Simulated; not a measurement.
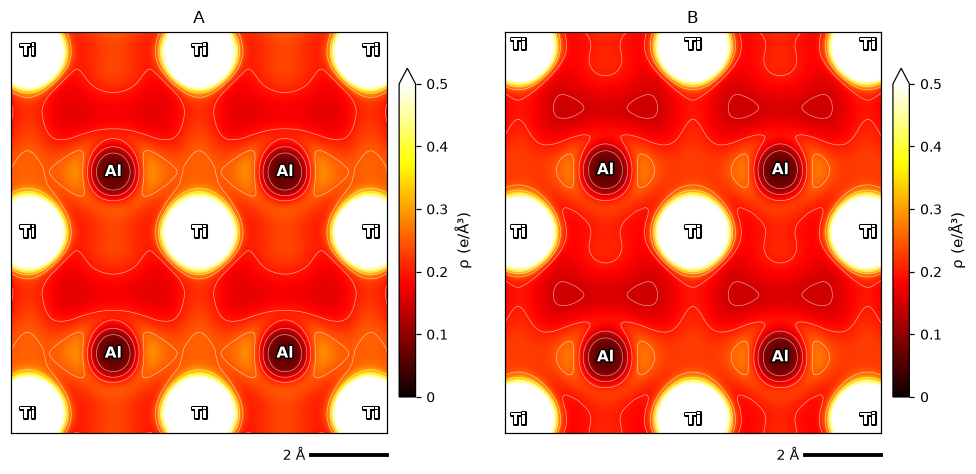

TiAl. The valence pseudo-density of two cells that differ in size and shape, on the (110) plane of each (indices in the axes of the calculation cell), at one length scale and on one colour scale: B has 16.2 Å³ an atom and A 15.0.

Space group P-6m2; a structure from a database of computed crystals, not necessarily the ambient phase.

Level of theory: Kohn-Sham DFT of a periodic cell, PBEsol, built-in PAW.

Core electrons are frozen (PAW), and the valence fields are smoothed inside the atomic spheres.

The larger cell:

```cif
data_structure
_symmetry_space_group_name_H-M 'P 1'
_symmetry_Int_Tables_number 1
_cell_length_a 2.8508
_cell_length_b 2.8508
_cell_length_c 4.6125
_cell_angle_alpha 90.000
_cell_angle_beta 90.000
_cell_angle_gamma 120.000
_cell_volume 32.47
loop_
_atom_site_label
_atom_site_type_symbol
_atom_site_fract_x
_atom_site_fract_y
_atom_site_fract_z
_atom_site_occupancy
Ti1 Ti 0.00000 0.00000 0.00000 1
Al1 Al 0.33333 0.66667 0.50000 1
```

The smaller cell: a = 2.766 Å, b = 2.766 Å, c = 4.529 Å, α = 90.00°, β = 90.00°, γ = 120.00°.

What does the compression do to the bonding and the properties?

From the larger cell to the smaller, Ti–Al goes from 2.83 to 2.77 Å, and the density at its midpoint from 0.21 to 0.23 e/Å³; the pressure goes from 0.0 to 10 GPa.

Of two timed runs behind this (PBEsol cell relaxation; inputs of 2 atoms), the shorter took 11 s of wall time and the longer 12 s, on 2 threads of Arm Neoverse V1. Launch command: `dft run input.yaml --threads 2 --pin off --max-ram 5632MiB --backend cpu --events-out ev --progress --plain --runs-dir out`. The hosts were shared, and the program was a development build.
